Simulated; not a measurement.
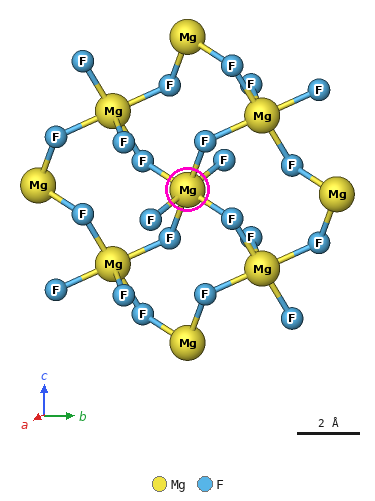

Perfect MgF2. A ball-and-stick model of the atoms within 5.9 Å of one point, in a slice 3.4 Å thick across the line of sight, seen slightly off an axis.

The calculation used DFT, PBE, plane-wave PAW, default files, scalar-relativistic. Set-up: plane-wave cutoff 420 eV; k-point mesh 3 × 3 × 3; occupations fermi dirac; smearing width 0.01 eV; no spin polarisation. A uniform background neutralises the charged cell. The axes drawn are those of the host's conventional cell.

A magnesium atom is replaced by indium at the ringed place, in charge state +1. The supercell has 24 sites, and the atoms are relaxed at the host's cell.

Question: How do the neighbours respond?

Answer: In the host the Mg atom has 6 F at 2.05 Å; the In atom ends with 6 F at 2.10 Å. Of the host's atoms, a fluorine atom moves furthest from its site, by 0.11 Å. Relaxing the atoms from the host's sites lowers the energy by 0.19 eV.

The relaxed defect, seen from the same direction:

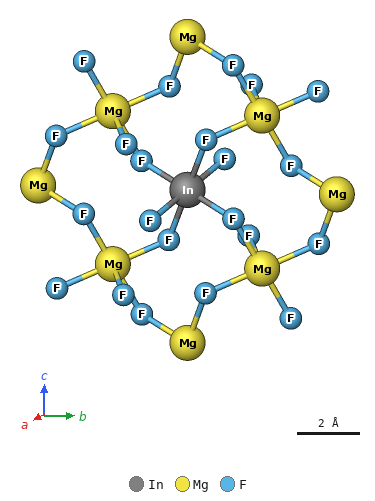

Limits of the set-up: the periodic images lie only 7.1 Å apart, so the values are limited by the cell's size; the cell is charged, on a uniform background, and energies carry no finite-size correction.

Run time: the run behind this (24 atoms in its input) took 31 s on one thread of Intel Xeon Platinum 8488C (Sapphire Rapids). Launch command: `dft run input.yaml --threads 1 --pin off --max-ram 3072MiB --backend cpu --events-out ev --progress --plain --runs-dir out`. The machine was shared with other jobs. The program was a development build.
